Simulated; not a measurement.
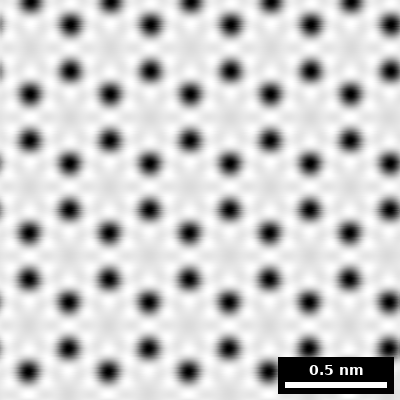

HRTEM-like image of Ge (P6_3/mmc, No. 194) along [001]. Simulated in the weak-phase-object approximation with neutral-atom potentials: 80 kV, Cs = 10 µm, defocus −78 Å (negative is underfocus), defocus spread 12 Å, aperture 0.92 1/Å. A slight drift was added. Model: the end point of a relaxation with the program, DFT PBEsol, scalar-relativistic, plane waves, PAW.

**Do the atom columns appear dark or bright, and why?**

Dark. With positive Cs and underfocus sin χ is negative over the pass band, so the strongest columns (Ge) come out darker than the background.

**What point resolution do these settings give, and which lattice spacings pass?**

About 1.1 Å (0.66 |Cs|^(1/4) λ^(3/4) with λ = 0.0418 Å). The spacings that carry visible contrast are {100} at 3.46 Å, {110} at 2.00 Å, {200} at 1.73 Å, {210} at 1.31 Å, {300} at 1.15 Å.

The PBEsol cell relaxation behind this (4 atoms in its input) needed 26 s (wall time) on one thread (processor not recorded). The program was a development build.
